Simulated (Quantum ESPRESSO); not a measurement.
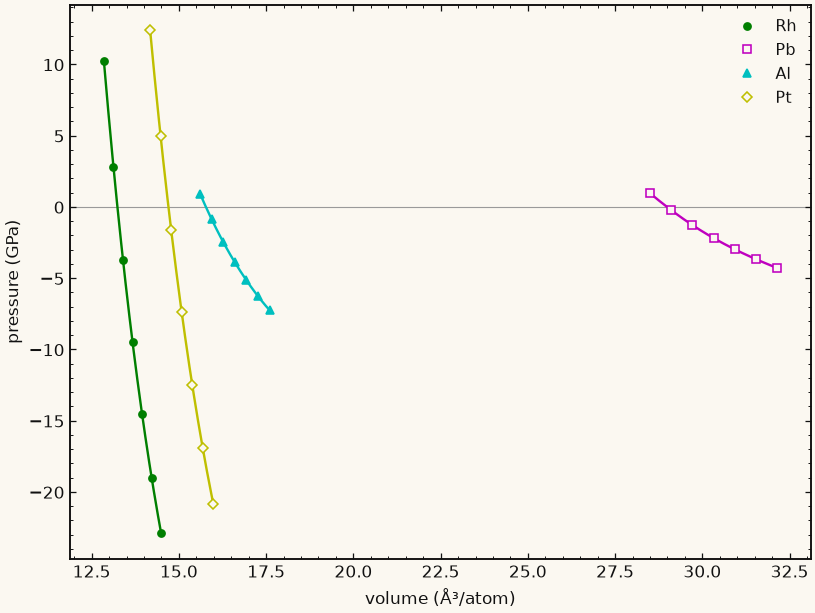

Pressure against volume, with one curve for each element, for Al, Pb, Pt and Rh (all in space group Fm-3m (No. 225)).

Settings that differ: Rh: density cutoff 4790 eV, wave cutoff 1200 eV, k mesh 12×12×12; Pb: density cutoff 3050 eV, wave cutoff 762 eV, k mesh 9×9×9; Al: density cutoff 2390 eV, wave cutoff 599 eV, k mesh 11×11×11; Pt: density cutoff 4140 eV, wave cutoff 1030 eV, k mesh 12×12×12.

The fitted equilibrium volumes, smallest first, are Rh 13.245, Pt 14.739, Al 15.774, Pb 28.985 Å³/atom. The fitted bulk moduli, smallest first, are Pb 54.5, Al 85.2, Pt 307.0, Rh 319.0 GPa. For Rh, the pressure falls from 10.22 GPa at volume 12.85 Å³/atom to −22.91 GPa at 14.49 Å³/atom, and changes sign near 13.24 Å³/atom. For Pb, the pressure falls from 0.95 GPa at volume 28.50 Å³/atom to −4.29 GPa at 32.14 Å³/atom, and changes sign near 28.99 Å³/atom. For Al, the pressure falls from 0.92 GPa at volume 15.61 Å³/atom to −7.25 GPa at 17.60 Å³/atom, and changes sign near 15.78 Å³/atom.

Method: plane-wave DFT, no spin polarisation; energies at scaled volumes of the given cell, shape and fractions fixed, counted from the fit's minimum, third-order Birch-Murnaghan fit (Quantum ESPRESSO 7.5). Level: LDA.

- occupations: Fermi–Dirac
- smearing width: 0.05 eV
- potentials: PseudoDojo 0.4.1 SR LDA standard

Keep in mind: spin-orbit coupling left out, heavy elements (Pb, Pt).

Timing: 4 timed runs behind this (LDA equation of state) needed 18 s to 1.8 min of wall time each, on one thread of Arm Neoverse V1 or Arm Neoverse V2. Launch command: `OMP_NUM_THREADS=1 pw.x -in pw.in > pw.out`. The hosts were shared with other jobs, which can slow a run.
